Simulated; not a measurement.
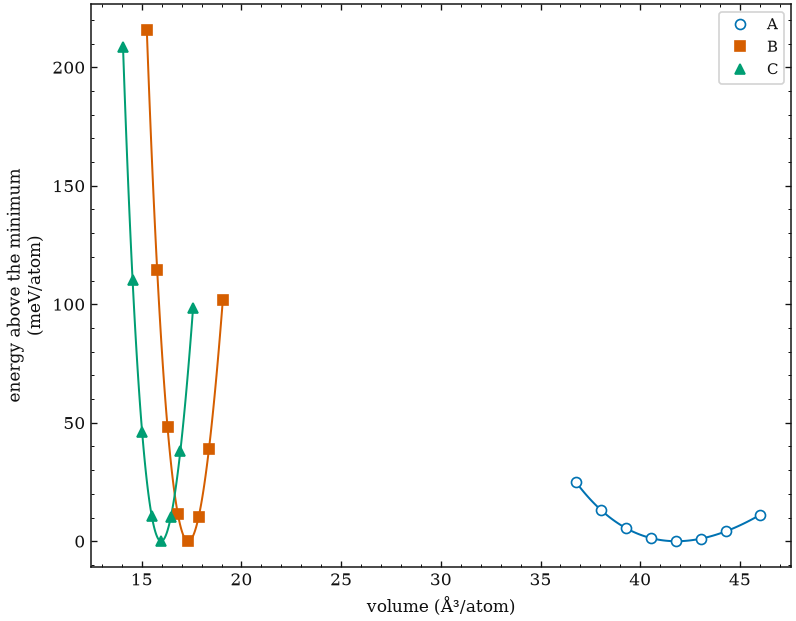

The figure shows the energy above the minimum against volume, with one curve for each compound, for CsAu, HfOs and NbRu (all in space group Pm-3m (No. 221)). The labels are replaced by letters.

Method: third-order Birch-Murnaghan fit to density functional energies at scaled volumes of the given relaxed cell, shape and atoms relaxed at each volume (as far as symmetry leaves them free); energies count from the fitted minimum; plane waves with PAW datasets, Γ-centred k mesh. Level: PBE, no spin polarisation.

wave cutoff 420 eV; occupations Gaussian.

**Which letter stands for which compound?**

A: CsAu; B: HfOs; C: NbRu.

Run times: 24 of the runs behind this needed 3.6 to 91 s of wall time each (median 5 s), on one thread of Arm Neoverse V1 or Intel Xeon at 2.5 GHz (Skylake/Cascade Lake). Shared hosts; development build.
